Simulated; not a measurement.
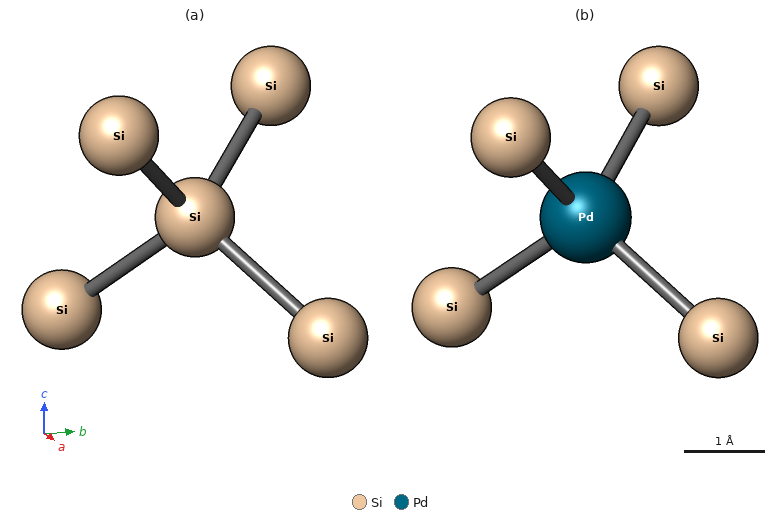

Left: perfect Si. Right: the same region with one point defect, after relaxing the atoms in a supercell of 32 sites. Style: ball-and-stick. Shown: the atoms within 3.8 Å of one point, slightly off an axis.

These are results of DFT PBE, scalar-relativistic, plane waves, PAW, not measurements. (plane-wave cutoff 420 eV; k-point mesh 2 × 2 × 2; occupations gaussian; smearing width 0.01 eV; mesh shifted by (0.5, 0.5, 0.5); no spin polarisation) The cell is small and the k-mesh coarse, so the numbers are rough. The axes drawn are those of the host's conventional cell.

Q: Which defect is it?

A: A silicon atom is replaced by palladium.

The charge state of the cell is 0.

Q: How does the lattice respond?

A: In the host the Si atom has 4 Si at 2.37 Å; the Pd atom ends with 4 Si at 2.38 Å. Of the host's atoms, a silicon atom moves furthest from its site, by 0.05 Å.

Wall time of the runs with 32 atoms in the input, where recorded: PBE single point, 2.5 s; PBE relaxation, 26 s. They ran on 4 threads of Intel Xeon 6975P-C (Granite Rapids). This isn't a like-for-like benchmark. The machines were shared, and the program was a development build.
